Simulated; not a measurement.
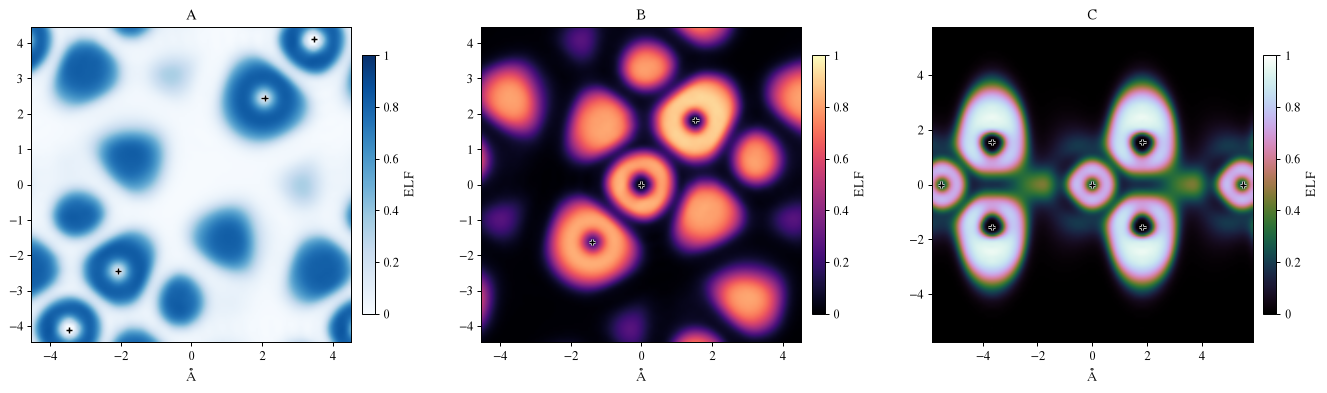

The ELF of 3 systems, each on a plane through atoms (crosses mark nuclei in the plane).

These are results of DFT PBE, scalar-relativistic, plane waves, PAW, not measurements.

System 1: MoS$_{2}$ (slab), the (110) plane of the calculation cell, a cut from vacuum to vacuum. Computed without spin polarisation.

System 2: Zr$_{10}$NO$_{19}$ (cell charge +1, with a compensating background) (cell with a defect), the (100) plane of the calculation cell. 

```yaml
crystal:
  lattice:
    - [2.01560, -6.04680, 5.38020]
    - [-6.04680, -2.01560, -5.38020]
    - [6.04680, 2.01560, -5.38020]
  atoms:
    - { symbol: Zr, position: [0.20305, 0.79973, 0.40321] }
    - { symbol: Zr, position: [0.60274, 0.40119, 0.20015] }
    - { symbol: Zr, position: [0.39801, 0.59784, 0.79875] }
    - { symbol: Zr, position: [0.79781, 0.20071, 0.59702] }
    - { symbol: Zr, position: [0.00035, 0.99957, 0.99945] }
    - { symbol: Zr, position: [0.89490, 0.35958, 0.04217] }
    - { symbol: Zr, position: [0.30054, 0.94641, 0.85436] }
    - { symbol: Zr, position: [0.10594, 0.14775, 0.46494] }
    - { symbol: Zr, position: [0.50041, 0.74706, 0.24697] }
    - { symbol: Zr, position: [0.70020, 0.55423, 0.64614] }
    - { symbol: N, position: [0.99997, 0.22044, 0.22046] }
    - { symbol: O, position: [0.39208, 0.79284, 0.99804] }
    - { symbol: O, position: [0.21379, 0.00290, 0.61000] }
    - { symbol: O, position: [0.60845, 0.60628, 0.40096] }
    - { symbol: O, position: [0.78673, 0.39653, 0.78935] }
    - { symbol: O, position: [0.20443, 0.58928, 0.20576] }
    - { symbol: O, position: [0.61045, 0.19003, 0.01334] }
    - { symbol: O, position: [0.39037, 0.40337, 0.57998] }
    - { symbol: O, position: [0.79636, 0.00184, 0.38508] }
    - { symbol: O, position: [0.00037, 0.80036, 0.80026] }
    - { symbol: O, position: [0.89546, 0.14805, 0.84984] }
    - { symbol: O, position: [0.29308, 0.74176, 0.64669] }
    - { symbol: O, position: [0.10582, 0.95519, 0.25304] }
    - { symbol: O, position: [0.50048, 0.54716, 0.04704] }
    - { symbol: O, position: [0.70791, 0.35425, 0.44908] }
    - { symbol: O, position: [0.89556, 0.56164, 0.23817] }
    - { symbol: O, position: [0.29991, 0.15312, 0.04883] }
    - { symbol: O, position: [0.10528, 0.34315, 0.66636] }
    - { symbol: O, position: [0.50046, 0.94805, 0.44804] }
    - { symbol: O, position: [0.70091, 0.74950, 0.85352] }
```

System 3: ZrO$_{2}$, the (100) plane of the calculation cell. Space group I4₁/amd; a cell that goes back to a database of computed crystals (as listed there, or changed since), not necessarily the ambient phase.

```
Zr O
1.0
     2.01560   -6.04680    5.38020
    -6.04680   -2.01560   -5.38020
     6.04680    2.01560   -5.38020
Zr O
10 20
Direct
  0.20000 0.80000 0.40000
  0.60000 0.40000 0.20000
  0.40000 0.60000 0.80000
  0.80000 0.20000 0.60000
  0.00000 0.00000 0.00000
  0.90000 0.35000 0.05000
  0.30000 0.95000 0.85000
  0.10000 0.15000 0.45000
  0.50000 0.75000 0.25000
  0.70000 0.55000 0.65000
  0.00000 0.20118 0.20118
  0.40000 0.80118 0.00118
  0.20000 0.00118 0.60118
  0.60000 0.60118 0.40118
  0.80000 0.40118 0.80118
  0.20000 0.59882 0.19882
  0.60000 0.19882 0.99882
  0.40000 0.39882 0.59882
  0.80000 0.99882 0.39882
  0.00000 0.79882 0.79882
  0.90000 0.14882 0.84882
  0.30000 0.74882 0.64882
  0.10000 0.94882 0.24882
  0.50000 0.54882 0.04882
  0.70000 0.34882 0.44882
  0.90000 0.55118 0.25118
  0.30000 0.15118 0.05118
  0.10000 0.35118 0.65118
  0.50000 0.95118 0.45118
  0.70000 0.75118 0.85118
```

Match each panel to its system.

Answer. Panel A is system 3, ZrO$_{2}$: the plane holds Zr and O. Zr–O (2.16 Å): the ELF peaks at about 0.80 in the valence shell of O, 0.6 Å from its nucleus, and drops to about 0.20 between the two atoms; no shared electron pair shows on this line. Panel B is system 2, Zr$_{10}$NO$_{19}$: the plane holds Zr, N and O. Panel C is system 1, MoS$_{2}$: the plane holds Mo and S. Mo–S (2.41 Å): the ELF peaks at about 0.85 in the valence shell of S, 0.8 Å from its nucleus, and is about 0.45 at the midpoint.

Wall-clock times: PBE cell relaxation (3 atoms), 3.9 s on 4 threads of Intel Xeon 6975P-C (Granite Rapids); PBE single point (30 atoms), 11 s on 4 threads of Arm Neoverse N1; PBE relaxation (30 atoms), 60 s on 4 threads of Intel Xeon Platinum 8259CL (Skylake/Cascade Lake). Launch command of the longest: `dft run input.yaml --threads 4 --pin off --max-ram 10240MiB --backend cpu --events-out ev --progress --plain --runs-dir out`. This isn't a like-for-like benchmark. The hosts were shared, and the program was a development build.
